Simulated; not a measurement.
Al2Ru: single-point calculation

- system: Al2Ru (6 atoms in the cell)
- method: DFT PBEsol, scalar-relativistic, plane waves, PAW, no spin polarisation

The structure derives from a Materials Project entry. Figures and captions count atoms from 1; the log counts them from 0 in places.

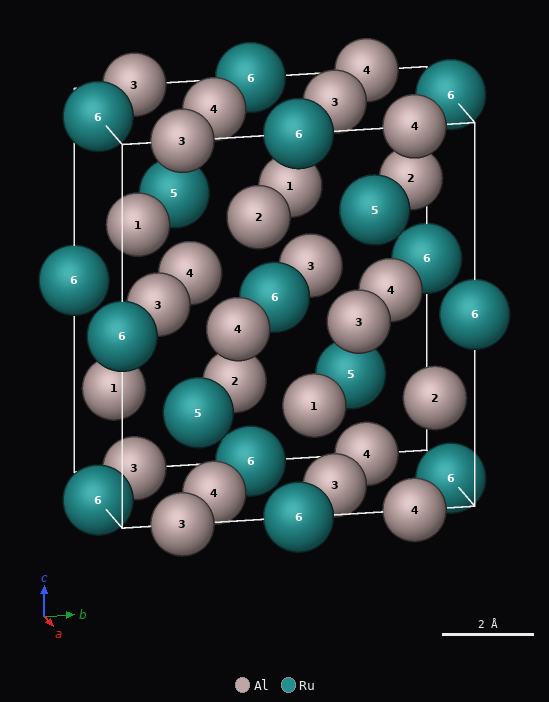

*The structure as given in the input (spheres-only view of the cell 4 times as large as that of the calculation, set on its symmetry axes, seen slightly off an axis; atoms are numbered from 1 in the order of the input). An atom can appear more than once, as a periodic image.*

## Input
```yaml
crystal:
  lattice:
    - [0.0, 3.9898374997, 4.3915250777]
    - [2.3524746913, 0.0, 4.3915250777]
    - [2.3524746913, 3.9898374997, 0.0]
  atoms:
    - { symbol: Al, position: [0.07906103, 0.42093897, 0.07906103] }
    - { symbol: Al, position: [0.42093897, 0.07906103, 0.42093897] }
    - { symbol: Al, position: [0.17093897, 0.82906103, 0.17093897] }
    - { symbol: Al, position: [0.82906103, 0.17093897, 0.82906103] }
    - { symbol: Ru, position: [0.75, 0.75, 0.75] }
    - { symbol: Ru, position: [0.5, 0.5, 0.5] }
basis:
  ecutwfc: 420
kpoints:
  mp_grid: { grid: [10, 10, 10] }
hamiltonian:
  xc: pbesol
scf:
  occupations: { method: gaussian, width: 0.01 }
output:
  forces: true
  stress: true
  eigenvalues: true
  populations: true
  write_density: true
  write_potential: true
  elf: true
  volumetric_format: npy
```

Hardware: 1 thread of Intel Xeon @ 2.50GHz (Skylake/Cascade Lake), 189 GiB of memory available, shared host.

Launched with:
```bash
dft run input.yaml --threads 1 --pin off --max-ram 2560MiB --backend cpu --events-out ev --progress --plain --runs-dir out
```

## Output
```
Engine: dft, x86_64-unknown-linux-gnu
Pseudopotentials: kind: paw
Pseudopotential: Al, paw, valence charge 3, recommended cutoff 420 eV (normal), Al.paw
Pseudopotential: Ru, paw, valence charge 16, recommended cutoff 420 eV (normal), Ru.paw
Functional definition: PBEsol
  exchange = pbesol_x
  correlation = pbesol_c
Crystal: 6 atoms, lattice volume = 82.438 Å³
Basis set: ecut = 420 eV, 1625 PW (Γ), exchange–correlation on 80×72×64 points (8 copies of the dense FFT grid, shifted against one another)
Bands: 28, of which v1, the nominal top of the filled ones, is band 22 counted from 1 (21 counted from 0)
Symmetry: 8 space group operations
Space group: Fddd (ITA 70), of the structure as read, at distance tolerance 4.4e-5 Å
k-points: 171 of 1000
Non-local potential: Al, projectors of the file, l = 0: 2, l = 1: 2, l = 2: 1
Non-local potential: Ru, projectors of the file, l = 0: 3, l = 1: 2, l = 2: 2, l = 3: 1
PAW form: soft (Blöchl's): semilocal exchange-correlation on the pseudo side does not see the compensation charge
PAW frozen core: Al, regenerated for the run's functional, and the local potential with it (the file was generated under x = pbe(κ = 0.804, μ = 0.2195149727645171), c = pbe(β = 0.06672455060314922))
PAW frozen core: Ru, regenerated for the run's functional, and the local potential with it (the file was generated under x = pbe(κ = 0.804, μ = 0.2195149727645171), c = pbe(β = 0.06672455060314922))
PAW one-centre angular grid: Al, 110 points (default); XC on 64 Gauss nodes
PAW one-centre angular grid: Ru, 590 points (default); XC on 64 Gauss nodes
Initial density: superposition of atomic densities (neutral atoms: chi_scale 0, normalization atom), corrected by the library's trained network
Initial wavefunctions: pseudopotential atomic-orbital guess
Functional: x = pbesol(κ = 0.804, μ = 0.12345679012345678), c = pbesol(β = 0.046)
SCF iter   1: F=—  HF=-13735.326425 eV  |F-HF|=—  |Δ(HF+E_count)|=         —  Δρ=6.57e-3  dr2=3.87e-2  ethr=1.77e-3  ⟨swp⟩=7.2  Hψ=22820  notcnv=0
preconditioner: auto → none  [insulator: Δε(μ)=0.159 eV  Ē_g=6.529 eV  σ=0.010 eV  W_gap=1.00  n_scr=16 (ndim 8)  ℏωp=21.6 eV  f_vac=0.000  D(μ)=0.00/eV (n_scr^D=0)  ε∞_Penn≈12.0]
SCF iter   2: F=—  HF=-13735.319922 eV  |F-HF|=—  |Δ(HF+E_count)|=   6.50e-3  Δρ=1.90e-3  dr2=1.40e-3  ethr=8.79e-5  ⟨swp⟩=3.0  Hψ=9223  notcnv=0  defer=250
SCF iter   3: F=—  HF=-13735.319836 eV  |F-HF|=—  |Δ(HF+E_count)|=   8.61e-5  Δρ=6.06e-4  dr2=9.00e-5  ethr=3.19e-6  ⟨swp⟩=2.3  Hψ=7732  notcnv=0  defer=250
SCF iter   4: F=—  HF=-13735.319826 eV  |F-HF|=—  |Δ(HF+E_count)|=   9.80e-6  Δρ=3.41e-5  dr2=8.40e-7  ethr=2.05e-7  ⟨swp⟩=1.3  Hψ=4623  notcnv=0  defer=250
iter 5 did not close the SCF: its close was put off for the readings that it lacked (scf_convergence_deferred on its scf_iter line)
SCF iter   5: F=-13735.319826 eV  HF=-13735.319826 eV  |F-HF|=1.31e-9  |Δ(HF+E_count)|=   2.36e-7  Δρ=1.04e-5  dr2=3.40e-8  ethr=1.91e-9  ⟨swp⟩=2.0  Hψ=8196  notcnv=0  defer=250
SCF iter   6: F=-13735.319826 eV  HF=-13735.319826 eV  |F-HF|=6.18e-11  |Δ(HF+E_count)|=   6.18e-9  Δρ=1.55e-6  dr2=6.96e-10  ethr=7.73e-11  ⟨swp⟩=8.6  Hψ=28511  notcnv=0
SCF 1 converged in 6 iterations: F = -13735.319826 eV  dr2 = 6.96e-10
  greatest PAW one-centre occupation: 0.999 electrons in one spin orbital (limit 2), on the Ru atom at site 5 (counted from 0), in its partial waves of l = 0
SCF converged after 6 iterations
Free energy (F): -13735.319826 eV
Harris-Foulkes:  -13735.319826 eV  (|F-HF|=6.18e-11)
Internal energy: -13735.319826 eV  (E = F + TS)
E sigma→0 (E₀):  -13735.319826 eV
Fermi energy:    14.122244 eV
--- Per-component energies (eV) ---
  E_band       = -290.505399
  E_kinetic    = 1133.433783
  E_local      = -4206.612822  (includes V_loc(G=0)·N_el)
  E_nonlocal   = 732.894477
  E_hartree    = 1556.383566
  E_xc         = -542.023565
  E_vxc        = -601.047224  (∫ρ·V_xc dr)
  E_paw        = -8620.070193  (= ΣΔE_a)
  E_vpaw       = -461.940270  (= ΣTr[D̂ρ^β])
  E_aug_tail   = -0.000401  (compensation charges beyond the density's cutoff)
  E_ewald      = -3789.907819
  E_core_change = 0.583148  (= ΣΔE_core)
  E_smearing   = -0.000000  (= −TS)
  E_closure    = -0.000000  (closes the sum)
  Σ components = -13735.319826   (vs F -13735.319826, Δ=0.00e0)
--- Forces (eV/Å), atoms counted from 1 ---
  atom   1  Al     0.00000000    -0.01498301     0.00000000
  atom   2  Al     0.00000000     0.01498301     0.00000000
  atom   3  Al     0.00000000     0.01498301     0.00000000
  atom   4  Al     0.00000000    -0.01498301     0.00000000
  atom   5  Ru     0.00000000     0.00000000     0.00000000
  atom   6  Ru     0.00000000     0.00000000     0.00000000
  max |Σ_I F_I| component: 6.94e-18 eV/Å
--- Stress (GPa, compression-positive) ---
       -0.523769       0.000000       0.000000
        0.000000      -0.361443       0.000000
        0.000000       0.000000      -0.698229
  P = ⅓ Tr σ = -0.5278 GPa (-5.278 kbar)
--- Band table (eV; the first three rows and the last of 171) ---
  k-point 0: bands = ["-58.4138", "-58.4011", "-28.5735", "-28.4894", "-28.4874", "-28.4382", "-28.4267", "-28.4217", "3.0375", "7.8520", "9.4152", "9.4623", "9.9500", "10.4286", "10.6242", "10.6542", "10.7997", "11.1254", "12.0760", "12.8364", "12.8626", "14.0821", "15.7526", "16.3687", "16.4312", "16.6756", "16.8593", "17.5015"]
  k-point 1: bands = ["-58.4135", "-58.4013", "-28.5725", "-28.4962", "-28.4818", "-28.4386", "-28.4268", "-28.4217", "3.1558", "7.8558", "9.0411", "9.4822", "9.6910", "10.6098", "10.6603", "10.8234", "10.9891", "11.1846", "11.9893", "12.7643", "12.8691", "13.5792", "15.6496", "15.8338", "16.3621", "16.5951", "16.8539", "17.7895"]
  k-point 2: bands = ["-58.4129", "-58.4020", "-28.5696", "-28.5043", "-28.4769", "-28.4392", "-28.4272", "-28.4214", "3.5057", "7.8186", "8.4356", "9.2335", "9.6863", "10.5142", "10.6154", "10.9973", "11.1791", "11.6788", "11.9219", "12.5110", "12.7235", "12.9401", "14.9711", "15.7042", "16.2214", "16.3229", "17.3574", "18.0704"]
  k-point 170: bands = ["-58.4074", "-58.4074", "-28.5319", "-28.5319", "-28.4719", "-28.4719", "-28.4163", "-28.4163", "4.9660", "4.9660", "8.8993", "8.8993", "10.3393", "10.3393", "10.5881", "10.5881", "11.7459", "11.7459", "12.4936", "12.4936", "12.7349", "12.7349", "16.3325", "16.3325", "16.5506", "16.5506", "17.7101", "17.7101"]
--- Löwdin populations: 6 sites ---
  site symbol       q [e]
     0     Al      2.9327
     1     Al      2.9327
     2     Al      2.9327
     3     Al      2.9327
     4     Ru     16.0046
     5     Ru     16.0046
  spilling = 0.005908 (of n_electrons = 44.000000)
```

## File populations.tsv
```
# site	symbol	l	j	q
# orbitals = lowdin
# n_electrons = 44.000000
# spilling = 0.005908
0	Al	0_3S	-	0.773246
0	Al	1_3P	-	2.159478
1	Al	0_3S	-	0.773246
1	Al	1_3P	-	2.159478
2	Al	0_3S	-	0.773246
2	Al	1_3P	-	2.159478
3	Al	0_3S	-	0.773246
3	Al	1_3P	-	2.159478
4	Ru	0_4S	-	1.914713
4	Ru	0_5S	-	0.443385
4	Ru	1_4P	-	5.984307
4	Ru	2_4D	-	7.662174
5	Ru	0_4S	-	1.914713
5	Ru	0_5S	-	0.443385
5	Ru	1_4P	-	5.984307
5	Ru	2_4D	-	7.662174
```

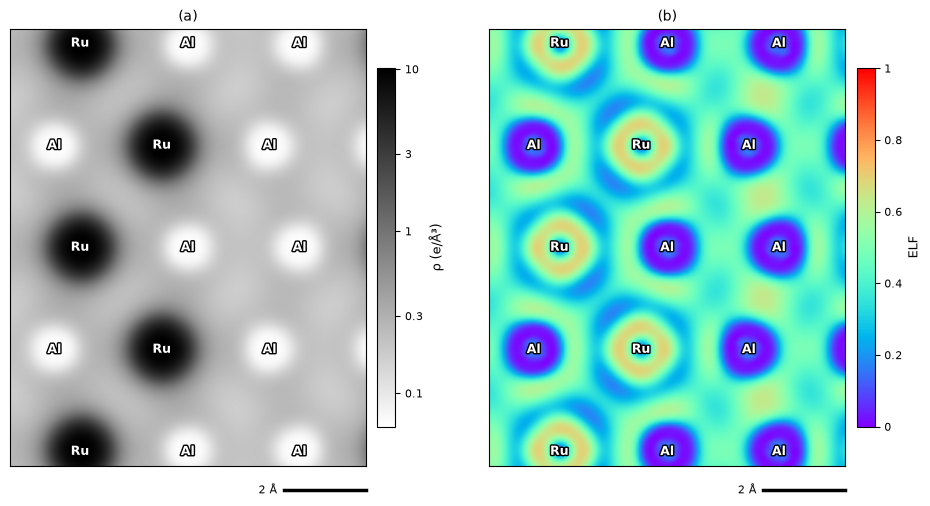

*(a) valence pseudo-density; (b) electron localisation function on the (101) plane of the conventional cell.*

Al–Ru (2.57 Å): the density is about 0.38 e/Å³ at the midpoint; the ELF is about 0.40 at the midpoint. Al–Al (2.60 Å): the density is about 0.25 e/Å³ at the midpoint; the ELF peaks at about 0.65 between the atoms. Al–Ru (2.63 Å): the density is about 0.35 e/Å³ at the midpoint; the ELF is about 0.40 at the midpoint. Al–Al (2.73 Å): ρ is about 0.2 e/Å³ halfway; the ELF is about 0.50 at the midpoint. Away from the nuclei the density in this plane falls to 0.17 e/Å³ at its lowest. The strong features right at Ru lie inside the PAW spheres (semicore, d or f shells) and say nothing about bonding. The fields are those of the smooth PAW valence density.

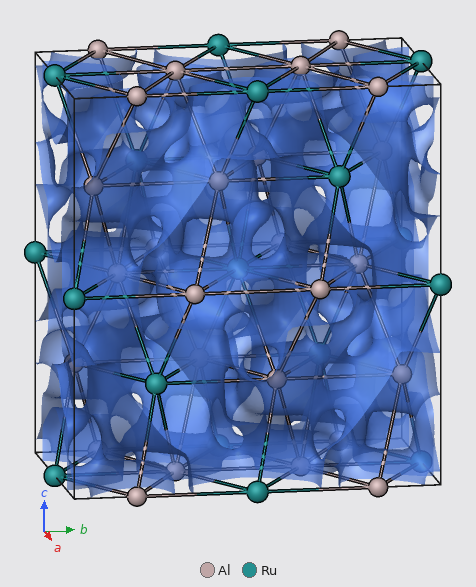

*Isosurface of the ELF at 0.45 (blue), seen slightly off an axis. Core shells and regions of very low density are left out. Sticks mark near contacts. The outline is the cell set on symmetry axes.*

Values along some short contacts: Al–Ru (2.57 Å): the ELF is about 0.40 at the midpoint. Al–Al (2.60 Å): the ELF peaks at about 0.65 between the atoms.

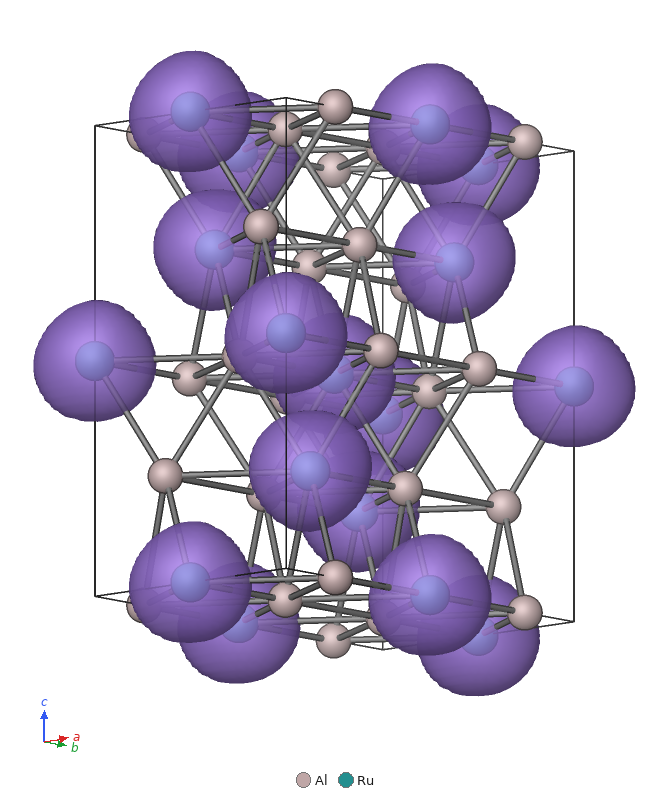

*Isosurface of the valence charge density (pseudo) at 0.5 e/Å³ (purple), seen at an oblique angle. Sticks mark near contacts. The outline is the cell set on symmetry axes.*

At this value the density breaks into separate islands; it holds about 60 % of the electrons treated as valence (semicore included). It is pinched off along the Al–Ru (2.57 Å), Al–Al (2.60 Å), Al–Ru (2.63 Å) and Al–Al (2.67 Å) contacts. On the grid the lowest density along these lines, outside the cores, is 0.29 e/Å³ (Al–Ru, 2.57 Å), 0.24 e/Å³ (Al–Al, 2.60 Å), 0.27 e/Å³ (Al–Ru, 2.63 Å) and 0.22 e/Å³ (Al–Al, 2.67 Å).

## Key numbers

```json
{"quantity": "outcome", "value": "converged"}
{"quantity": "space group (tolerance 0.01 Å)", "value": "Fddd (70)"}
{"quantity": "electrons treated", "value": "44"}
{"quantity": "free energy", "value": "−13735.3198 eV"}
{"quantity": "Fermi energy", "value": "14.122 eV"}
{"quantity": "gap on the k-point mesh", "value": "0.08 eV"}
{"quantity": "pressure", "value": "−0.53 GPa"}
{"quantity": "largest force (length of the vector)", "value": "0.015 eV/Å"}
{"quantity": "wall time", "value": "51 s"}
{"quantity": "peak memory", "value": "0.57 GiB"}
```
